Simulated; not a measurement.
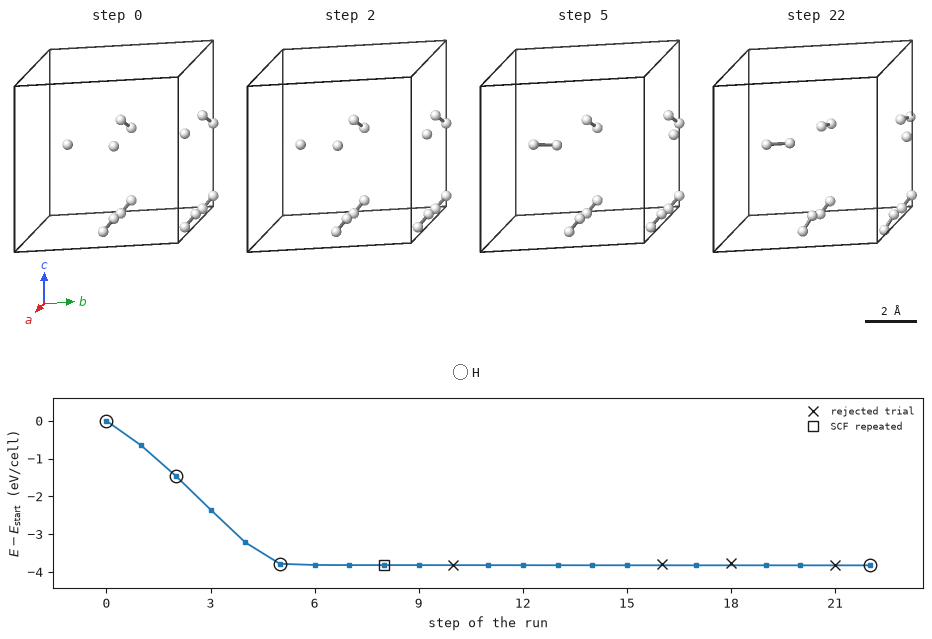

Frames of a relaxation of a defect cell of composition H (started half-way along a vacancy jump, in the symmetry of that start), marked on the history of the run. The picture is a ball-and-stick view of the cell of the calculation (origin shifted), seen slightly off an axis.

Theory: DFT PBE, scalar-relativistic, plane waves, PAW.

Input file:
```yaml
crystal:
  lattice:
    - [-3.546018561, 5.7024651004, 0.0]
    - [-3.546018561, -5.7024651004, 0.0]
    - [0.0, 0.0, 6.7754939042]
  atoms:
    - { symbol: H, position: [0.2230252503, 0.7769747496, 0.9682905643] }
    - { symbol: H, position: [0.7230252503, 0.2769747496, 0.9682905643] }
    - { symbol: H, position: [0.7230252503, 0.7769747496, 0.9682905643] }
    - { symbol: H, position: [0.2769747496, 0.2230252503, 0.0317094357] }
    - { symbol: H, position: [0.25, 0.5, 0.0] }
    - { symbol: H, position: [0.7769747496, 0.2230252503, 0.0317094357] }
    - { symbol: H, position: [0.7769747496, 0.7230252503, 0.0317094357] }
    - { symbol: H, position: [0.2769747496, 0.2230252503, 0.4682905643] }
    - { symbol: H, position: [0.2769747496, 0.7230252503, 0.4682905643] }
    - { symbol: H, position: [0.7769747496, 0.2230252503, 0.4682905643] }
    - { symbol: H, position: [0.7769747496, 0.7230252503, 0.4682905643] }
    - { symbol: H, position: [0.2230252503, 0.2769747496, 0.5317094357] }
    - { symbol: H, position: [0.2230252503, 0.7769747496, 0.5317094357] }
    - { symbol: H, position: [0.7230252503, 0.2769747496, 0.5317094357] }
    - { symbol: H, position: [0.7230252503, 0.7769747496, 0.5317094357] }
basis:
  ecutwfc: 420
kpoints:
  mp_grid: { grid: [4, 4, 4] }
hamiltonian:
  xc: pbe
scf:
  occupations: { method: gaussian, width: 0.05 }
output:
  forces: true
  stress: true
  eigenvalues: true
relax:
  adjacent_minimum: "off"
  f_tol: 0.02
  max_steps: 60
  escape_saddle: false
```

Run as
```bash
dft run input.yaml --threads 4 --pin off --max-ram 9216MiB --backend cpu --events-out ev --progress --plain --runs-dir out
```

**What happens along the run?**

The largest moves, 1.10 Å, are those of H1 and H4. H1 goes along [1 −3 1]. The cell doesn't change. Some distances before and after: H1–H5 1.959 → 0.934 Å. After 17 accepted moves (22 points after the start) the energy has fallen by 3.823 eV per cell of the calculation. The largest force component goes from 1.3 to 0.017 eV/Å. The line search rejected the trial steps at points 10, 16, 18, 21 of the run, counted from 0. 1 step only repeated the SCF at the same geometry. The forces were under the threshold at step 7 (counted from 0), but the run went on from there. From step 0 to 2: H atoms move most (0.39 Å), energy −1.457 eV per cell of the calculation. From step 2 to 5: H atoms move most (0.59 Å), energy −2.326 eV per cell of the calculation. From step 5 to 22: H atoms move most (0.28 Å), energy −40.3 meV per cell of the calculation.

```json
{"step": "0", "E − E(0), meV/atom": "0.00", "largest force component, eV/Å": "1.2866", "note": ""}
{"step": "1", "E − E(0), meV/atom": "-43.33", "largest force component, eV/Å": "1.6715", "note": ""}
{"step": "2", "E − E(0), meV/atom": "-97.14", "largest force component, eV/Å": "1.9505", "note": ""}
{"step": "3", "E − E(0), meV/atom": "-156.58", "largest force component, eV/Å": "2.0540", "note": ""}
{"step": "4", "E − E(0), meV/atom": "-214.34", "largest force component, eV/Å": "1.7755", "note": ""}
{"step": "5", "E − E(0), meV/atom": "-252.20", "largest force component, eV/Å": "0.5720", "note": ""}
{"step": "6", "E − E(0), meV/atom": "-254.21", "largest force component, eV/Å": "0.1994", "note": ""}
{"step": "7", "E − E(0), meV/atom": "-254.46", "largest force component, eV/Å": "0.0140", "note": ""}
{"step": "8", "E − E(0), meV/atom": "-254.46", "largest force component, eV/Å": "0.0136", "note": "same geometry, SCF repeated"}
{"step": "9", "E − E(0), meV/atom": "-254.50", "largest force component, eV/Å": "0.0161", "note": ""}
{"step": "10", "E − E(0), meV/atom": "-254.50", "largest force component, eV/Å": "0.1302", "note": "rejected"}
{"step": "11", "E − E(0), meV/atom": "-254.57", "largest force component, eV/Å": "0.0793", "note": ""}
{"step": "12", "E − E(0), meV/atom": "-254.63", "largest force component, eV/Å": "0.0559", "note": ""}
{"step": "13", "E − E(0), meV/atom": "-254.69", "largest force component, eV/Å": "0.0706", "note": ""}
{"step": "14", "E − E(0), meV/atom": "-254.72", "largest force component, eV/Å": "0.1117", "note": ""}
{"step": "15", "E − E(0), meV/atom": "-254.76", "largest force component, eV/Å": "0.0661", "note": ""}
{"step": "16", "E − E(0), meV/atom": "-253.34", "largest force component, eV/Å": "0.5619", "note": "rejected"}
{"step": "17", "E − E(0), meV/atom": "-254.81", "largest force component, eV/Å": "0.0044", "note": ""}
{"step": "18", "E − E(0), meV/atom": "-250.04", "largest force component, eV/Å": "1.3203", "note": "rejected"}
{"step": "19", "E − E(0), meV/atom": "-254.83", "largest force component, eV/Å": "0.0586", "note": ""}
{"step": "20", "E − E(0), meV/atom": "-254.86", "largest force component, eV/Å": "0.0433", "note": ""}
{"step": "21", "E − E(0), meV/atom": "-254.15", "largest force component, eV/Å": "0.5860", "note": "rejected"}
{"step": "22", "E − E(0), meV/atom": "-254.89", "largest force component, eV/Å": "0.0167", "note": ""}
```

Limits of the set-up: the periodic images lie only 6.7 Å apart, so the values are limited by the cell's size.

The PBE relaxation behind this (15 atoms in its input) took 28 s on 4 threads of AMD EPYC 9R45 (Zen 5), with a peak memory of 0.68 GiB. The host was shared with other jobs. The program was a development build.
